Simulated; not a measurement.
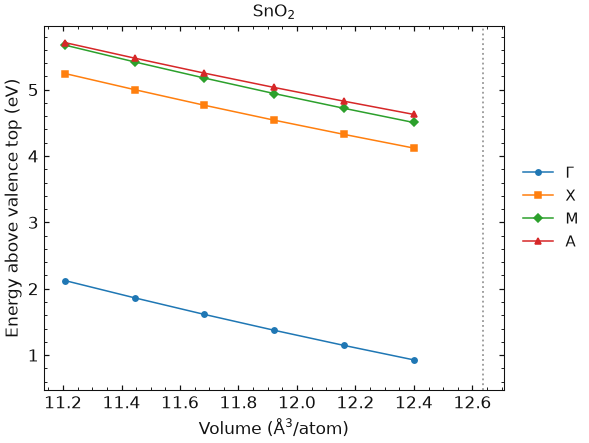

Lowest conduction level at each named k point, counted from the valence-band top at Γ. One run is left out (dotted line).

System: rutile-type SnO₂, space group P4_2/mnm (No. 136), 6 atoms in the cell. The cell is scaled at fixed shape and fractional positions. At 11.92 Å³/atom, a = 4.738 Å, c = 3.187 Å (tetragonal axes). RPBE with D4 dispersion, built-in PAW, no spin polarisation, no spin-orbit coupling, 6×6×8 k mesh, 420 eV cutoff.

```
       volume  Γ (eV)  X (eV)  M (eV)  A (eV)
11.21 Å³/atom    2.12    5.24    5.67    5.71
11.45 Å³/atom    1.86    5.00    5.42    5.47
11.68 Å³/atom    1.61    4.76    5.17    5.25
11.92 Å³/atom    1.37    4.54    4.94    5.03
12.16 Å³/atom    1.15    4.33    4.72    4.83
12.40 Å³/atom    0.93    4.12    4.50    4.63
```

Q: What does the missing run, at 12.64 Å³/atom, give?

A: Fits through the other points against the logarithm of the volume give 0.69 eV at Γ, 3.90 eV at X, 4.28 eV at M and 4.42 eV at A (straight lines). The run itself gives 0.72, 3.92, 4.30 and 4.44 eV, within 0.03 eV of the estimates.

The PAW data sets were made with another functional. LDA, GGA and most meta-GGA functionals understate gaps.

Timing: 7 timed runs behind this (RPBE+D4 single point; inputs of 6 atoms) took 0.97 to 1.3 s of wall time each (median 1.2 s), on 2 threads of AMD EPYC 9R45 (Zen 5). Launch command: `dft run input.yaml --threads 2 --pin off --max-ram 5120MiB --backend cpu --events-out ev --progress --plain --runs-dir out`. The hosts were shared, so the times are rough. The program was a development build.
